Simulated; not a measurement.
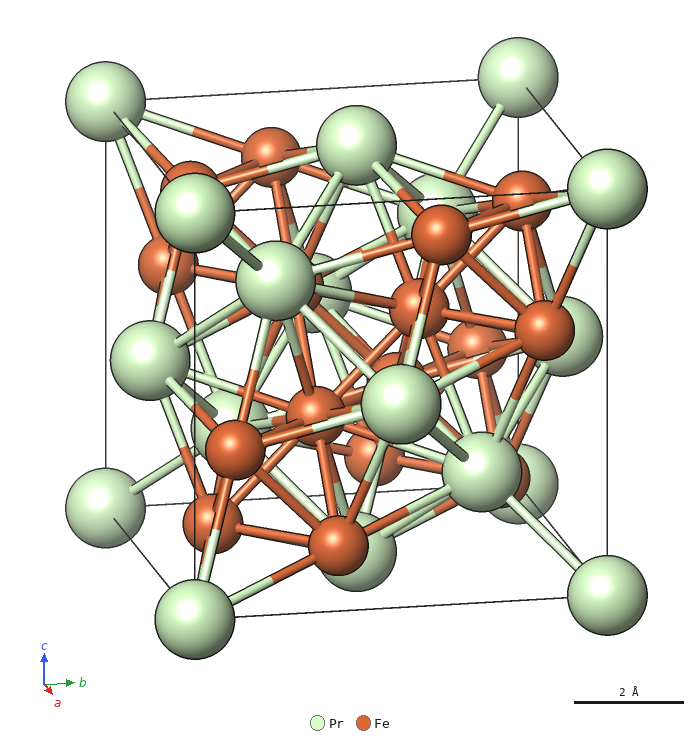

We look at a ball-and-stick model of the crystal slightly off an axis. Lines trace the edges of the conventional unit cell.

The composition is PrFe2.

Question: Which prototype does it follow?

Answer: Cubic Laves phase (C15, MgCu₂ type).

Question: Which atoms are bonded to Fe?

Answer: Each Fe has six Pr and six Fe (about 3.2 Å to Pr, 2.8 Å to Fe).

Question: Describe the connectivity.

Answer: The bonds build a three-dimensional framework.

The structure is a structure as deposited in the Crystallography Open Database, scaled to 103.2 % of the listed volume; no relaxation was done. It was run through an electronic-structure code as a DFT input.

At this level of theory the cell isn't at rest (compressed, at 9 GPa), so its distances can differ from those at equilibrium, the more so the softer the solid.

The run behind this (6 atoms in its input) needed 15 min of wall time on one thread (processor not recorded). The program was a development build.
